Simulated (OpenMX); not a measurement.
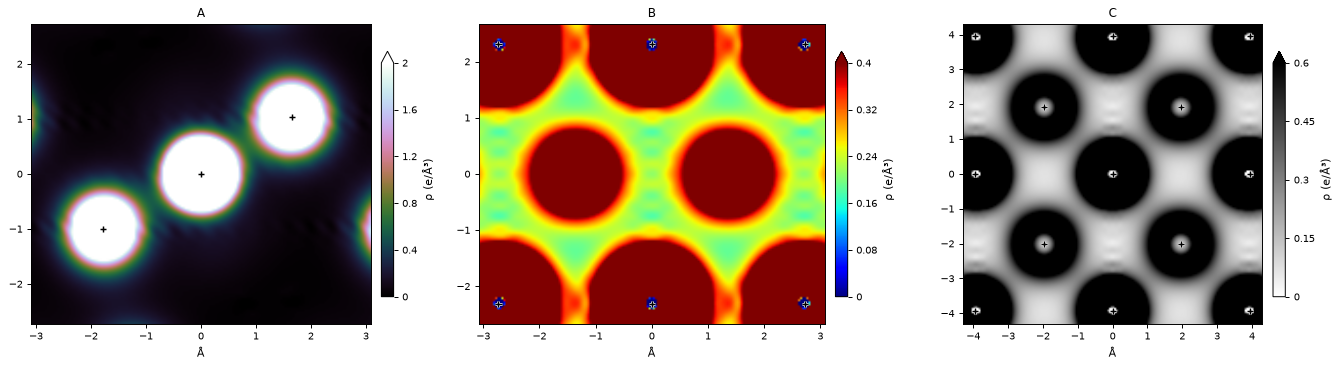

The valence pseudo-density of 3 systems, each on a plane through atoms (crosses mark nuclei in the plane).

Theory: Kohn-Sham DFT of a periodic cell, PBE, OpenMX 2013 PBE set (OpenMX 3.8.5).

System 1: Pd, the (100) plane of the conventional cell. Space group P6₃/mmc; a structure from a database of computed crystals, not necessarily the ambient phase; computed pressure about 11 GPa in this cell.

```
CELL_PARAMETERS angstrom
2.72799 0.00000 0.00000
-1.36400 2.36251 0.00000
0.00000 0.00000 4.62889
ATOMIC_POSITIONS crystal
Pd 0.33333 0.66667 0.25000
Pd 0.66667 0.33333 0.75000
```

System 2: TiO₂, the (11̄0) plane of the conventional cell. Space group P1; a structure from a database of computed crystals, not necessarily the ambient phase; changed on purpose from its base cell (atoms moved at random by about 0.05 A); not relaxed (largest force 0.9 eV/Å).

```cif
data_structure
_symmetry_space_group_name_H-M 'P 1'
_symmetry_Int_Tables_number 1
_cell_length_a 3.8273
_cell_length_b 3.8273
_cell_length_c 5.4720
_cell_angle_alpha 109.893
_cell_angle_beta 109.893
_cell_angle_gamma 90.013
_cell_volume 70.26
loop_
_atom_site_label
_atom_site_type_symbol
_atom_site_fract_x
_atom_site_fract_y
_atom_site_fract_z
_atom_site_occupancy
Ti1 Ti 0.85992 0.12683 0.74769 1
Ti2 Ti 0.13998 0.85712 0.26347 1
O1 O 0.08097 0.33384 0.16731 1
O2 O 0.90809 0.66724 0.83798 1
O3 O 0.68236 0.91782 0.34615 1
O4 O 0.33926 0.09276 0.67104 1
```

System 3: HgS, the (010) plane of the conventional cell. Space group Imm2; a structure from a database of computed crystals, not necessarily the ambient phase; changed on purpose from its base cell (atom 1 moved by [0.0, -0.0354, -0.0354] A).

```xyz
4
Lattice="0.0000 2.7908 -2.7908 5.5815 0.0000 0.0000 0.0000 -2.7908 -2.7908" Properties=species:S:1:pos:R:3 pbc="T T T"
Hg    2.7908   -0.0354   -2.8261
Hg    0.0000   -0.0354   -0.0354
S     0.0000    0.0000   -2.7908
S     2.7908    0.0000    0.0000
```

> Which map belongs to which system?

Panel A is system 2, TiO₂: the plane holds Ti and O. Ti–O (1.96 Å): the density is about 0.68 e/Å³ at the midpoint. Panel B is system 1, Pd: the plane holds Pd. Pd–Pd (2.73 Å): the density is about 0.35 e/Å³ at the midpoint. Panel C is system 3, HgS: the plane holds Hg and S. Hg–S (2.76 Å): the density is about 0.29 e/Å³ at the midpoint.

Run times: 3 timed runs behind this (PBE single point; inputs of 2 to 6 atoms) took 78 s to 11 min of wall time each, on one thread of various AMD EPYC, Arm Neoverse and Intel Xeon processors. Launch command of the longest: `openmx TiO2.dat -nt 1 > TiO2.std`. The hosts were shared with other jobs, which can slow a run.
